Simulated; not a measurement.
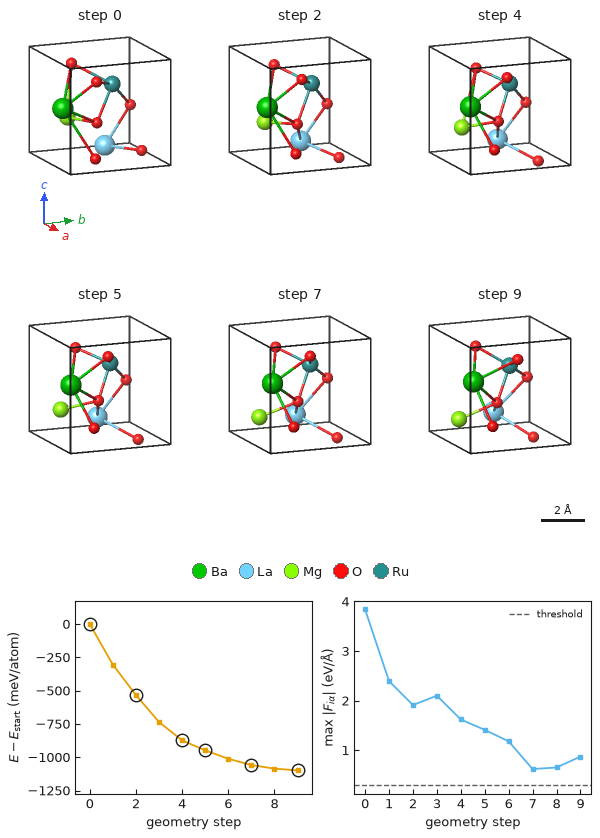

Frames of a relaxation of an amorphous cell of composition BaLaMgRuO$_{6}$ (coarse preliminary run), marked on the history of the run. Style: ball-and-stick. Shown: the cell of the calculation, slightly off an axis.

Level of theory: DFT PBEsol, scalar-relativistic, plane waves, PAW. Settings: plane-wave cutoff 420 eV; k-point mesh 1 × 1 × 1; occupations gaussian; smearing width 0.1 eV; collinear spin; atoms relaxed in a fixed cell; force threshold 0.3 eV/Å; at most 10 steps.

**What happens along the run?**

The relaxation stopped without meeting its thresholds, so the last structure isn't shown to be converged. It used up its limit of 10 steps. The energy falls by 1099 meV per atom in 9 geometry steps. Largest force component: 3.8 eV/Å at the start, 0.87 eV/Å at the end. The atom that moves furthest is the Mg atom (1.23 Å roughly along [1 −1 −2]). Largest moves by element: Mg 1.23 Å, O 1.02 Å, La 0.80 Å, Ba 0.57 Å, Ru 0.26 Å. The cell stays as it was. Some distances before and after: Ba–O 3.055 → 4.119 Å, Mg–O 2.816 → 1.889 Å, Mg–O 2.622 → 3.537 Å, La–O 3.016 → 2.215 Å. New bonds form, among them: La–O (3.61 → 2.85 Å). Bonds break, among them: Ba–O (3.06 → 4.12 Å). Among the angles between lasting bonds that change: Ba–O–Mg 67.6° → 119.0°, O–Mg–O 103.7° → 150.0°, Mg–O–Ru 82.5° → 128.8°. Cost: 8.8 s on 8 threads of Arm Neoverse V2 (shared host), peak memory 0.45 GiB. From step 0 to 2: an O atom moves most (0.38 Å), energy −533 meV per atom. From step 2 to 4: an O atom moves most (0.39 Å), energy −340 meV per atom. From step 4 to 5: the Mg atom moves most (0.20 Å), energy −75.0 meV per atom. From step 5 to 7: the Mg atom moves most (0.39 Å), energy −111 meV per atom. From step 7 to 9: an O atom moves most (0.39 Å), energy −40.0 meV per atom.

Limits of the set-up: the periodic images lie only 5.1 Å apart, so the values are limited by the cell's size.
